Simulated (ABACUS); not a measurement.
## Electronic-structure run, with input and output: Mo (part 2 of 2)

Mo (Im-3m, 1 atom in the cell); Kohn-Sham DFT of a periodic cell, B86bPBE, SSSP 1.3 efficiency PBE, no spin polarisation (ABACUS 3.10.1); cutoff 748.31 eV, 10×10×10 k-mesh, fermi-dirac of 0.05 eV. The structure derives from a Materials Project entry.

Geometry of the input (Å; fractional positions):
```
1.5838  1.5838  1.5838
-1.5838  1.5838  1.5838
-1.5838  -1.5838  1.5838
Mo 0.0000  0.0000  0.0000
```

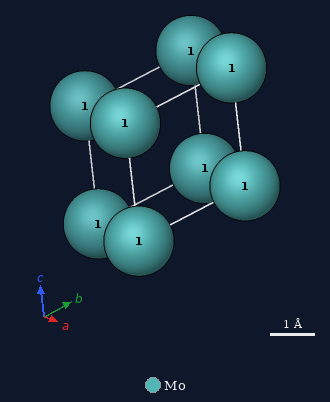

**Figure 1.** The structure (spheres-only view of the cell of the calculation, seen slightly off an axis; atoms are numbered from 1 in the order of the input).

The program's output, continued
```
 PARALLEL PW FOR WAVE FUNCTIONS
     PROC   COLUMNS(POT)             PW
        1            129            959
 --------------- sum -------------------
        1            129            959

 SETUP NONLOCAL PSEUDOPOTENTIALS IN PLANE WAVE BASIS
 Mo non-local projectors:
 projector 1 L=0
 projector 2 L=0
 projector 3 L=1
 projector 4 L=1
 projector 5 L=2
 projector 6 L=2
      TOTAL NUMBER OF NONLOCAL PROJECTORS = 18

 Init Non-Local PseudoPotential table :
 Init Non-Local-Pseudopotential done.

                                     npwx = 746

 Make real space PAO into reciprocal space.
       max mesh points in Pseudopotential = 1001
     dq(describe PAO in reciprocal space) = 0.01
                                    max q = 894

 number of pseudo atomic orbitals for Mo is 4
WARNING: norm of atomic wavefunction # 3 of atomic type Mo is 0.999764, renormalized
WARNING: norm of atomic wavefunction # 4 of atomic type Mo is 0.999994, renormalized

 -------------------------------------------
 SELF-CONSISTENT
 -------------------------------------------
                                 init_chg = atomic

 PW ALGORITHM --------------- ION=   1  ELEC=   1--------------------------------
 Notice: Threshold on eigenvalues was too large.
 hsover_error=0.14 > DRHO=0.0347182
 Origin diag ethr = 0.01
 New diag ethr = 0.000247987

 Density error is 0.0349665856241
                          Error Threshold = 0.000247987298686
----------------------------------------------------------
     Energy           Rydberg                 eV
----------------------------------------------------------
 E_KohnSham     -137.1834700754      -1866.4768644382
 E_Harris       -138.4125118043      -1883.1988350314
 E_Fermi        1.5714523019         21.3807054405
----------------------------------------------------------

 PW ALGORITHM --------------- ION=   1  ELEC=   2--------------------------------

 Density error is 0.00183329974418
                          Error Threshold = 0.000249761325887
----------------------------------------------------------
     Energy           Rydberg                 eV
----------------------------------------------------------
 E_KohnSham     -137.1911116768      -1866.5808337586
 E_Harris       -136.9475593353      -1863.2671341532
 E_Fermi        1.5364901286         20.9050206691
----------------------------------------------------------

 PW ALGORITHM --------------- ION=   1  ELEC=   3--------------------------------

 Density error is 0.000109190870991
                          Error Threshold = 1.30949981727e-05
----------------------------------------------------------
     Energy           Rydberg                 eV
----------------------------------------------------------
 E_KohnSham     -137.1914443378      -1866.5853598441
 E_Harris       -137.2085419024      -1866.8179841440
 E_Fermi        1.5428579531         20.9916593671
----------------------------------------------------------

 PW ALGORITHM --------------- ION=   1  ELEC=   4--------------------------------

 Density error is 4.70656680401e-07
                          Error Threshold = 7.79934792791e-07
----------------------------------------------------------
     Energy           Rydberg                 eV
----------------------------------------------------------
 E_KohnSham     -137.1914482963      -1866.5854137023
 E_Harris       -137.1945857868      -1866.6281014504
 E_Fermi        1.5422431891         20.9832950732
----------------------------------------------------------

 PW ALGORITHM --------------- ION=   1  ELEC=   5--------------------------------

 Density error is 3.19516292031e-08
                          Error Threshold = 3.36183343143e-09
----------------------------------------------------------
     Energy           Rydberg                 eV
----------------------------------------------------------
 E_KohnSham     -137.1914485713      -1866.5854174438
 E_Harris       -137.1918316818      -1866.5906299288
 E_Fermi        1.5421959449         20.9826522829
----------------------------------------------------------

 PW ALGORITHM --------------- ION=   1  ELEC=   6--------------------------------

 Density error is 3.31819069378e-09
                          Error Threshold = 2.28225922879e-10
----------------------------------------------------------
     Energy           Rydberg                 eV
----------------------------------------------------------
 E_KohnSham     -137.1914485734      -1866.5854174721
 E_KS(sigma->0) -137.1911261831      -1866.5810311277
 E_Harris       -137.1911328031      -1866.5811211967
 E_band         -4.2512110049        -57.8406930675
 E_one_elec     -20.8762653137       -284.0361612263
 E_Hartree      18.5356053571        252.1898487358
 E_xc           -15.6890927248       -213.4610575079
 E_Ewald        -119.1610511115      -1621.2692747850
 E_entropy(-TS) -0.0006447805        -0.0087726887
 E_descf        0.0000000000         0.0000000000
 E_exx          0.0000000000         0.0000000000
 E_Fermi        1.5421902869         20.9825753027
----------------------------------------------------------

 charge density convergence is achieved
 final etot is -1866.5854175 eV
 EFERMI = 20.982575303 eV
The vacuum level is 18.784486078 eV

 STATE ENERGY(eV) AND OCCUPATIONS    NSPIN == 1
 1/12 kpoint (Cartesian) = 0.0000 0.0000 0.0000 (683 pws)
       1       -40.3874     0.00200000
       2       -13.7176     0.00200000
       3       -13.7176     0.00200000
       4       -13.7176     0.00200000
       5        13.7243     0.00200000
       6        19.5392     0.00200000
       7        19.5392     0.00200000
       8        19.5392     0.00200000
       9        22.5075    1.13704e-16
      10        22.5075    1.13704e-16
      11        35.9795        0.00000
      12        35.9795        0.00000
      13        35.9795        0.00000
      14        46.9665        0.00000
      15        46.9665        0.00000
      16        50.5619        0.00000
      17        50.5619        0.00000

 2/12 kpoint (Cartesian) = 0.0000 0.10000 0.10000 (724 pws)
       1       -40.3642      0.0240000
       2       -13.8525      0.0240000
       3       -13.7595      0.0240000
       4       -13.7186      0.0240000
       5        14.1481      0.0240000
       6        19.3058      0.0240000
       7        19.4919      0.0240000
       8        19.9442      0.0240000
       9        22.2027    6.05353e-13
      10        22.5183    1.09811e-15
      11        36.2568        0.00000
      12        36.6922        0.00000
      13        36.7038        0.00000
      14        44.6012        0.00000
      15        46.0043        0.00000
      16        49.7575        0.00000
      17        50.2741        0.00000

 3/12 kpoint (Cartesian) = 0.0000 0.20000 0.20000 (728 pws)
       1       -40.3031      0.0240000
       2       -14.1966      0.0240000
       3       -13.8677      0.0240000
       4       -13.7211      0.0240000
       5        15.1857      0.0240000
       6        18.7489      0.0240000
       7        19.3052      0.0240000
       8        21.1017     0.00202849
       9        21.9211    1.69057e-10
      10        22.5902    2.60690e-16
      11        36.3385        0.00000
      12        37.4499        0.00000
      13        38.6534        0.00000
      14        42.8781        0.00000
      15        44.7035        0.00000
      16        46.7713        0.00000
      17        49.4483        0.00000

 4/12 kpoint (Cartesian) = 0.0000 0.30000 0.30000 (738 pws)
       1       -40.2267      0.0240000
       2       -14.6059      0.0240000
       3       -13.9986      0.0240000
       4       -13.7243      0.0240000
       5        15.9185      0.0240000
       6        18.1442      0.0240000
       7        19.7224      0.0240000
       8        22.1618    1.37321e-12
       9        22.7741    6.59641e-18
      10        22.8134    3.00499e-18
      11        35.0671        0.00000
      12        35.8915        0.00000
      13        41.4504        0.00000
      14        42.8778        0.00000
      15        44.1691        0.00000
      16        45.5454        0.00000
      17        46.7580        0.00000

 5/12 kpoint (Cartesian) = 0.0000 0.40000 0.40000 (744 pws)
       1       -40.1641      0.0240000
       2       -14.9254      0.0240000
       3       -14.1024      0.0240000
       4       -13.7269      0.0240000
       5        15.8028      0.0240000
       6        17.7060      0.0240000
       7        21.2908    5.03791e-05
       8        22.5493    5.91794e-16
       9        23.0171    5.11231e-20
      10        24.6098    7.49217e-34
      11        33.4462        0.00000
      12        33.6010        0.00000
      13        39.5955        0.00000
      14        44.2663        0.00000
      15        44.4405        0.00000
      16        47.0628        0.00000
      17        47.4696        0.00000

 6/12 kpoint (Cartesian) = 0.0000 0.50000 0.50000 (746 pws)
       1       -40.1400      0.0120000
       2       -15.0450      0.0120000
       3       -14.1416      0.0120000
       4       -13.7280      0.0120000
       5        15.6573      0.0120000
       6        17.5485      0.0120000
       7        22.4582    1.82711e-15
       8        22.5241    4.89057e-16
       9        23.1385    2.25567e-21
      10        25.4820    9.94170e-42
      11        32.2321        0.00000
      12        33.0107        0.00000
      13        38.2103        0.00000
      14        43.3694        0.00000
      15        46.0449        0.00000
      16        47.6137        0.00000
      17        51.7857        0.00000

[... levels at 6 further k points ...]

------------------------------------------------------------------------------------------
 TOTAL-FORCE (eV/Angstrom)
------------------------------------------------------------------------------------------
                       Mo1         0.0000000000         0.0000000000         0.0000000000
------------------------------------------------------------------------------------------

----------------------------------------------------------------
 TOTAL-STRESS (KBAR)
----------------------------------------------------------------
        -6.8850954794         0.0000000000         0.0000000000
         0.0000000000        -6.8850954794         0.0000000000
         0.0000000000         0.0000000000        -6.8850954794
----------------------------------------------------------------
 TOTAL-PRESSURE: -6.885095 KBAR

 --------------------------------------------
 !FINAL_ETOT_IS -1866.5854174720900573 eV
 --------------------------------------------
```

Command: `OMP_NUM_THREADS=1 mpirun -np 4 abacus > log`.
